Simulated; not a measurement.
Take the following structure.

```cif
data_structure
_symmetry_space_group_name_H-M 'P 1'
_symmetry_Int_Tables_number 1
_cell_length_a 2.9580
_cell_length_b 2.9580
_cell_length_c 4.8800
_cell_angle_alpha 90.000
_cell_angle_beta 90.000
_cell_angle_gamma 120.000
_cell_volume 36.98
loop_
_atom_site_label
_atom_site_type_symbol
_atom_site_fract_x
_atom_site_fract_y
_atom_site_fract_z
_atom_site_occupancy
Au1 Au 0.33333 0.66667 0.75000 1
Au2 Au 0.66667 0.33333 0.25000 1
```

> What does this file describe?

The element is gold. Space group: P6_3/mmc (No. 194). Lattice: primitive hexagonal. The prototype is hexagonal close-packed (Mg type). The cell holds two atoms. About every Au there are twelve Au in an anticuboctahedral arrangement at 2.96 to 2.98 Å. The bonds build a three-dimensional framework.

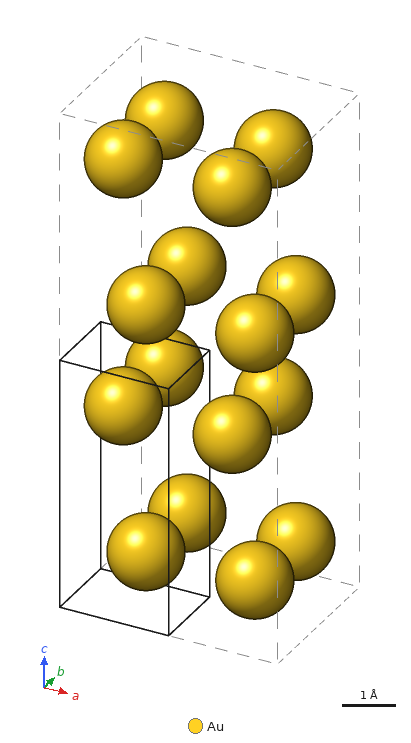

Spheres-only drawing of the structure, looking slightly off an axis. The picture spans 2×2×2 cells, one conventional unit cell being drawn with solid lines.

Its origin is a structure as deposited in the Crystallography Open Database. The cell was then strained or its atoms displaced on purpose. It went into a calculation with the program.

At this level of theory the cell isn't at rest (stretched, at -11 GPa), so its distances can differ from those at equilibrium, the more so the softer the solid.

Cost: the run behind this (2 atoms in its input) took 4.4 s on one thread of Intel Xeon Platinum 8488C (Sapphire Rapids), with a peak memory of 0.45 GiB. Launch command: `dft run input.yaml --threads 1 --pin off --max-ram 3072MiB --backend cpu --events-out ev --progress --plain --runs-dir out`. The host was shared with other jobs. The program was a development build.
